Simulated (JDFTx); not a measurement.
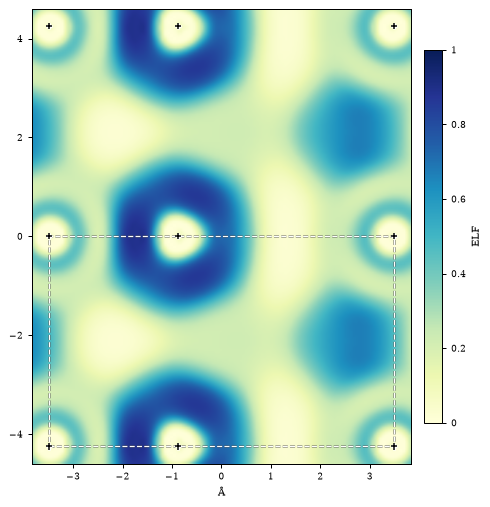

The electron localisation function on a plane through atoms (crosses mark nuclei in the plane).

Method: JDFTx, Kohn-Sham DFT of a periodic cell, PBEsol, PseudoDojo-SR-PBEsol-0.4.1-standard.

Candidates:
A. InP, a = 4.25 Å, b = 4.25 Å, c = 6.97 Å, α = 90.00°, β = 90.00°, γ = 120.00°. Space group P6₃mc; a cell that goes back to a database of computed crystals (as listed there, or changed since), not necessarily the ambient phase; computed pressure about −4 GPa in this cell.
B. C, a = 3.49 Å, b = 3.49 Å, c = 3.49 Å, α = 90.00°, β = 90.00°, γ = 90.00°. Space group Fd-3m; computed pressure about 27 GPa in this cell.
C. Ru, a = 2.76 Å, b = 2.76 Å, c = 4.37 Å, α = 90.00°, β = 90.00°, γ = 120.00°. Space group P6₃/mmc; computed pressure about −22 GPa in this cell.

Which candidate gave the map?

Answer. Candidate A: InP on the (11̄0) plane of the conventional cell, which holds In and P. In–P (2.61 Å): the ELF peaks at about 0.90 in the valence shell of P, 0.8 Å from its nucleus, and is about 0.55 at the midpoint.

Time and hardware: 3 timed runs behind this (PBEsol equation of state; inputs of 2 to 4 atoms) took 9.2 s to 2.5 min of wall time each, on one thread of various AMD EPYC and Intel Xeon processors. Launch command of the longest: `jdftx -c 1 -i InP.in -o InP.out`. The hosts were shared with other jobs, which can slow a run.
